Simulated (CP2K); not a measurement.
**Energy of Zn along an even scaling of the cell**

System: Zn (1 atom in the cell).
Method: Kohn-Sham DFT of a periodic cell, PBE, GTH-PBE with UZH-TZVP basis, no spin polarisation (CP2K 2026.2).

The 6 runs differ only in the geometry, by an even scaling of the cell at fixed fractional positions. The structure derives from a Materials Project entry.

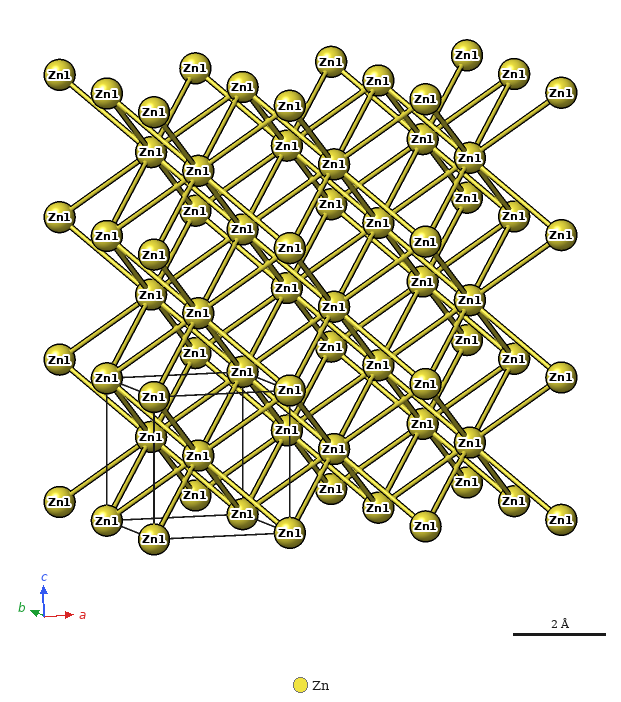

Figure 1. The structure of run 4 (ball-and-stick view of the cell 2 times as large as that of the calculation, set on its symmetry axes, repeated 3 × 2 × 3, seen slightly off an axis; atoms are numbered from 1 in the order of the input).

### Input of run 4
```
&GLOBAL
  PROJECT zn_eos
  RUN_TYPE ENERGY_FORCE
  PRINT_LEVEL LOW
&END GLOBAL
&FORCE_EVAL
  METHOD QS
  STRESS_TENSOR ANALYTICAL
  &DFT
    BASIS_SET_FILE_NAME BASIS_MOLOPT_UZH
    POTENTIAL_FILE_NAME POTENTIAL_UZH
    WFN_RESTART_FILE_NAME previous-RESTART.kp
    &MGRID
      CUTOFF 450
      REL_CUTOFF 60
      NGRIDS 4
    &END MGRID
    &QS
      METHOD GPW
      EPS_DEFAULT 1.0E-10
    &END QS
    &KPOINTS
      SCHEME MONKHORST-PACK 12 12 12
      GAMMA_CENTERED T
      SYMMETRY T
      SYMMETRY_BACKEND SPGLIB
    &END KPOINTS
    &SCF
      SCF_GUESS RESTART
      EPS_SCF 1.0E-6
      MAX_SCF 100
      ADDED_MOS 8
      CHOLESKY OFF
      EPS_EIGVAL 1.0E-7
      &DIAGONALIZATION ON
        ALGORITHM STANDARD
      &END DIAGONALIZATION
      &MIXING ON
        METHOD BROYDEN_MIXING
        ALPHA 0.4
        BETA 1.5
        NBUFFER 8
      &END MIXING
      &SMEAR ON
        METHOD FERMI_DIRAC
        ELECTRONIC_TEMPERATURE [K] 580.226
      &END SMEAR
    &END SCF
    &XC
      &XC_FUNCTIONAL
        &GGA_X_PBE
        &END GGA_X_PBE
        &GGA_C_PBE
        &END GGA_C_PBE
      &END XC_FUNCTIONAL
    &END XC
    &PRINT
      &KPOINTS ON
      &END KPOINTS
      &MULLIKEN ON
      &END MULLIKEN
      &MO ON
        ENERGIES T
        OCCUPATION_NUMBERS T
        &EACH
          QS_SCF 0
        &END EACH
        ADD_LAST NUMERIC
      &END MO
    &END PRINT
  &END DFT
  &SUBSYS
    &CELL
      ABC 2.7356500216 2.7356500215 2.7356500215
      ALPHA_BETA_GAMMA 109.4712206337 109.4712206344 109.4712206343
      PERIODIC XYZ
    &END CELL
    &COORD
      SCALED
      Zn  0.0000000000 0.0000000000 0.0000000000
    &END COORD
    &KIND Zn
      BASIS_SET TZVP-MOLOPT-PBE-GTH-q12
      POTENTIAL GTH-PBE-q12
    &END KIND
    &PRINT
      &ATOMIC_COORDINATES ON
      &END ATOMIC_COORDINATES
      &CELL ON
      &END CELL
    &END PRINT
  &END SUBSYS
  &PRINT
    &FORCES ON
    &END FORCES
    &STRESS_TENSOR ON
    &END STRESS_TENSOR
  &END PRINT
&END FORCE_EVAL
```

Command:
```bash
OMP_NUM_THREADS=1 cp2k.psmp -i zn_eos.inp -o zn_eos.out
```

Lattice vectors (Å) and fractional positions of run 4:
```
   2.735650    0.000000    0.000000
  -0.911883    2.579196    0.000000
  -0.911883   -1.289598    2.233649
Zn  0.000000  0.000000  0.000000
```

Run 5 has the same physical settings and fractional positions; its lattice vectors (Å) are:
```
   2.753414    0.000000    0.000000
  -0.917805    2.595944    0.000000
  -0.917805   -1.297972    2.248154
```

### Results, with one run withheld

| run | volume per atom (Å³) | free energy per atom, from the lowest run given (meV) | pressure (GPa) |
| --- | --- | --- | --- |
| 1 | 14.524 | 10.82 | 4.49 |
| 2 | 14.833 | 3.86 | 2.77 |
| 3 | 15.142 | 0.00 | 1.27 |
| 4 | 15.760 | 0.16 | −1.26 |
| 5 | 16.069 | ? | ? |
| 6 | 16.378 | 8.95 | −3.21 |

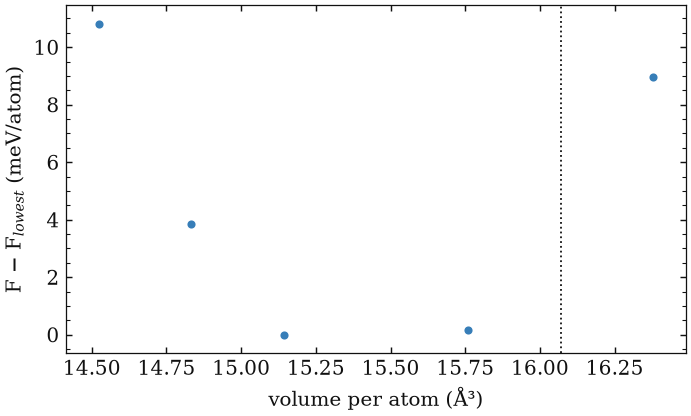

Figure 2. Free energy per atom of the runs given; the dotted line marks run 5.

Fit the runs given and predict run 5.

A cubic polynomial in V^(−2/3) (the Birch–Murnaghan form), fitted to the 5 runs given, misses them by under 0.01 meV per atom. With x = V^(−2/3) − 0.16223 Å⁻², it reads F = −0.91613 + 483.23 x + 2.6524e+05 x² + 8.4938e+05 x³ (meV per atom). At run 5 it gives 3.60 meV per atom, and the run itself gives 3.61. The slope of the fit gives a pressure −dF/dV of −2.30 GPa there, and the run prints −2.30 GPa. The fit has its minimum at 15.434 Å³ per atom, where V d²F/dV² gives 63.1 GPa: the bulk modulus at this level, since symmetry fixes the shape and the positions.

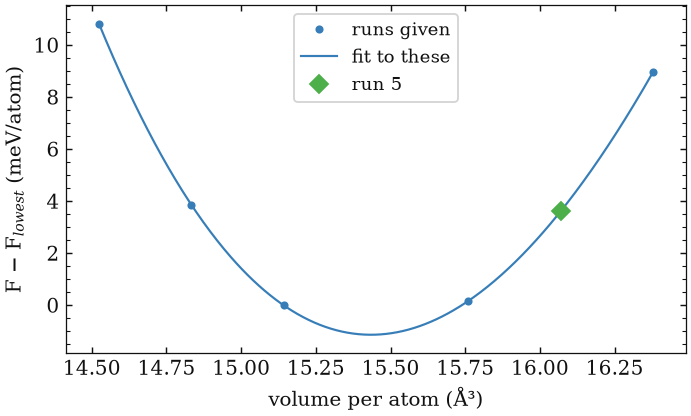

Figure 3. The fit and the withheld run.

### Some lines of the output (run 5)
```
[...]
 CELL| Volume [angstrom^3]:                                            16.069149
 CELL_REF| Volume [angstrom^3]:                                        16.069149
                        Smear method:                                FERMI_DIRAC
  Step     Update method      Time    Convergence         Total energy    Change
  Fermi energy:                                                 0.20650166653190
  Total energy:                                               -60.56360556142324
  Total energy (extrapolated to T->0):                        -60.56354608163343
 MO| E(Fermi):            0.206502 a.u.          5.619196 eV
 MO| Band gap:            0.097456 a.u.          2.651923 eV
 MO| Band gap:            0.179846 a.u.          4.893850 eV
 MO| Band gap:            0.186235 a.u.          5.067707 eV
```

Run times: 6 timed runs behind this (PBE single point) took 1.9 to 2.2 min of wall time each (median 2 min), on one thread of Arm Neoverse V2. The hosts were shared with other jobs.
